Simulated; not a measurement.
# Mo$_{2}$N: what the fields show

Input file:

```
crystal:
  lattice:
    - [-1.4370541393, 2.4890507825, 0.0]
    - [-4.3111624178, -2.4890507825, 0.0]
    - [1.4370541393, 0.8296835942, 4.9251273269]
  atoms:
    - { symbol: Mo, position: [0.5347934074, 0.7780578008, 0.7297932366] }
    - { symbol: Mo, position: [0.0347934074, 0.2780578008, 0.7297932366] }
    - { symbol: Mo, position: [0.4652065926, 0.2219421992, 0.2702067634] }
    - { symbol: Mo, position: [-0.0347934074, 0.7219421992, 0.2702067634] }
    - { symbol: "N", position: [0.5, 0.5, 0.0] }
    - { symbol: "N", position: [0.0, 0.0, 0.0] }
basis:
  ecutwfc: 420
kpoints:
  mp_grid: { grid: [16, 10, 10] }
hamiltonian:
  xc: pbesol
scf:
  occupations: { method: gaussian, width: 0.15 }
output:
  forces: true
  stress: true
  eigenvalues: true
  write_density: true
  write_potential: true
  elf: true
  volumetric_format: npy
```

Run with:

```sh
dft run input.yaml --threads 2 --pin off --max-ram 5120MiB --backend cpu --events-out ev --progress --plain --runs-dir out
```

Space group P-1; a cell that goes back to a database of computed crystals (as listed there, or changed since), not necessarily the ambient phase; not relaxed (largest force 1.5 eV/Å); computed pressure about 5 GPa in this cell; computed without spin polarisation.

The calculation used DFT PBEsol, scalar-relativistic, plane waves, PAW.

The density is the valence pseudo-density of a PAW calculation; it isn't the true density close to the nuclei.

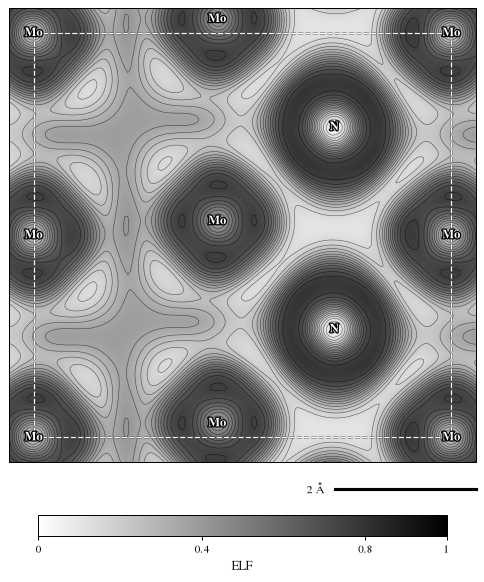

Figure 1. Electron localisation function on the (111) plane of the calculation cell.

### Interpret the plot.

- Atoms in the plane: Mo and N.
- Mo–Mo (2.62 Å): the ELF is about 0.40 at the midpoint.
- Mo–N (2.14 Å): the ELF peaks at about 0.80 in the valence shell of N, 0.6 Å from its nucleus, and drops to about 0.20 between the two atoms.
- Mo–N (2.27 Å): the ELF peaks at about 0.80 in the valence shell of N, 0.7 Å from its nucleus, and is about 0.15 at the midpoint.
- The features right at Mo lie inside the PAW spheres, where the map follows smoothed inner orbitals and isn't to be read closely.

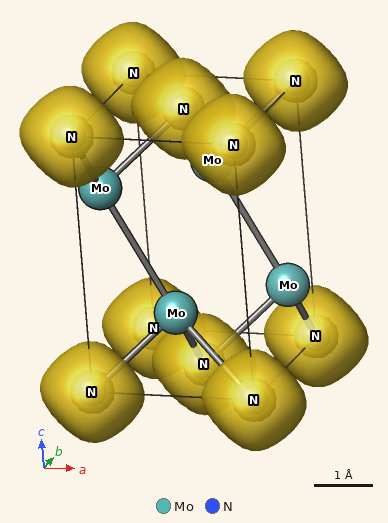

Figure 2. Isosurface of the electron localisation function at 0.6 (yellow), seen slightly off an axis. Only the valence region is drawn (cores and ρ < 0.01 e/Å³ removed). Sticks mark near contacts.

### Describe the localisation domains.

At this value the surface marks out two regions wrapped around N (the valence shell of each), counted in one cell of 6 atoms. Regions shared between cells count once. Along the contacts the grid gives the following. Mo–N (2.00 Å): the ELF peaks at about 0.80 in the valence shell of N, 0.6 Å from its nucleus, and drops to about 0.25 between the two atoms.

### Metal or insulator at this level of theory?

It has no gap at the Fermi level in this calculation; for some compounds with open d or f shells that is a failure of the functional, or of the magnetic order tried, and not a property.

Cost: the PBEsol single point behind this (6 atoms in its input) needed 31 s of wall time on 2 threads of Intel Xeon 6975P-C (Granite Rapids), with a peak memory of 1.5 GiB. The host was shared, and the program was a development build.
